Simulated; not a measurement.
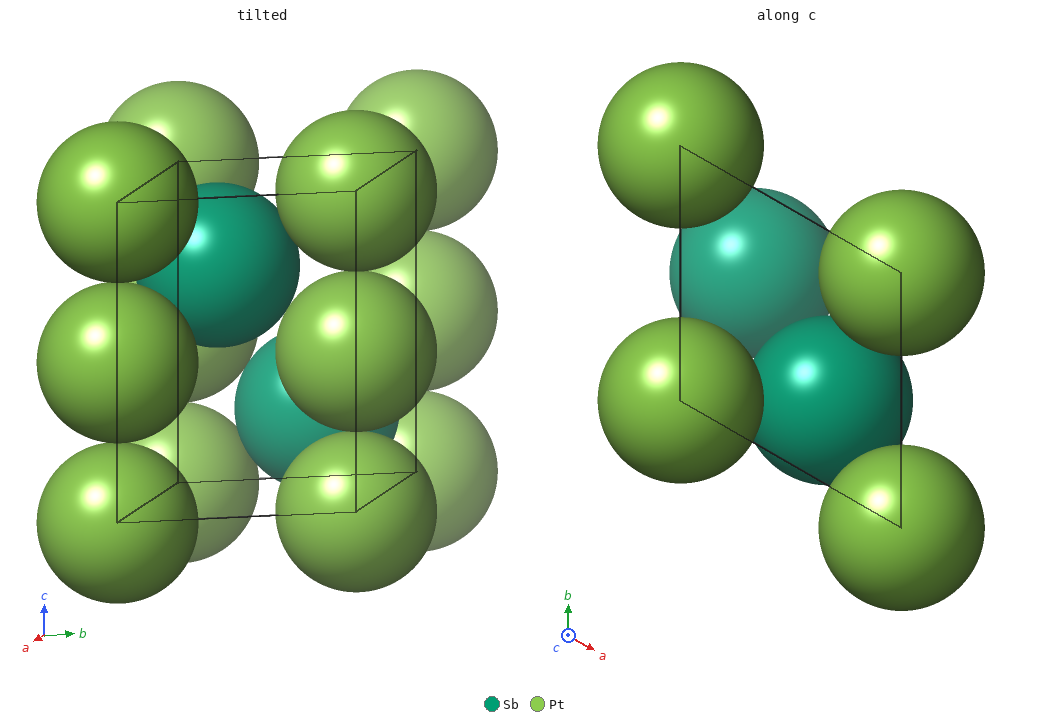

The structure above is drawn in space-filling style and viewed slightly off an axis and along the c axis. The box is the conventional unit cell; atoms on or close to its faces, edges and corners are drawn wherever they repeat. Cell: a = 4.17 Å, b = 4.17 Å, c = 5.47 Å, α = 90.00°, β = 90.00°, γ = 120.00°.

Its origin is a structure as deposited in the Crystallography Open Database. Earlier steps of the study, as a rule a relaxation of our own, may have changed the cell and positions, so they can lie some per cent off the listed ones. It was run through an electronic-structure code as a DFT input.

Question: Characterise what is shown.

Answer: The solid is SbPt. It is primitive hexagonal, space group P6_3/mmc (No. 194). It belongs to the family called nickel arsenide (NiAs) type. The cell comprises 2 formula units: 2 Sb, 2 Pt. Sb is linked to six Pt at about 2.8 Å. Pt bonds to six Sb and two Pt in a distorted cubic arrangement (about 2.8 Å to Sb, 2.7 Å to Pt).

Run with an electronic-structure code, DFT PBEsol, scalar-relativistic, plane waves, PAW and these settings: an energy cutoff of 420 eV, a 12×12×8 k-point grid, Gaussian smearing of 0.1 eV, no spin polarisation.

Question: Is the electronic structure metallic or gapped?

Answer: A metal: bands cross the Fermi level.

Question: State the Bader charges by element.

Answer: Sb +0.72 e; Pt -0.72 e.

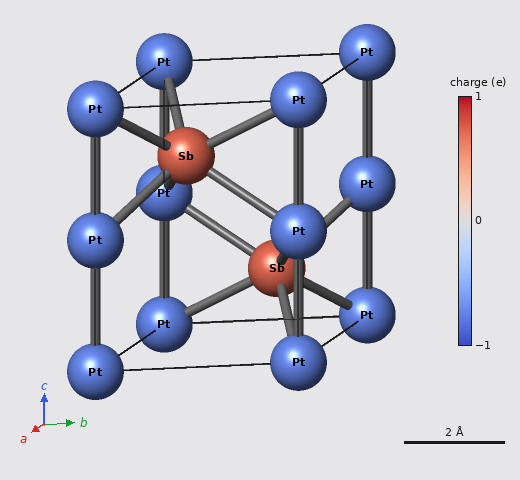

The atoms coloured by those charges. The run's cell of 4 atoms is drawn.

Question: Is the structure in equilibrium?

Answer: Yes. All forces vanish to within 0.01 eV/Å. The pressure is 0.0 GPa, close to zero.

A run of the PBEsol single point behind this (4 atoms in its input) took 94 s of wall time on one thread of Arm Neoverse V1, with a peak memory of 0.73 GiB. Launch command: `dft run input.yaml --threads 1 --pin off --max-ram 2560MiB --backend cpu --events-out ev --progress --plain --runs-dir out`. The host was shared, so the time is rough. The program was a development build.
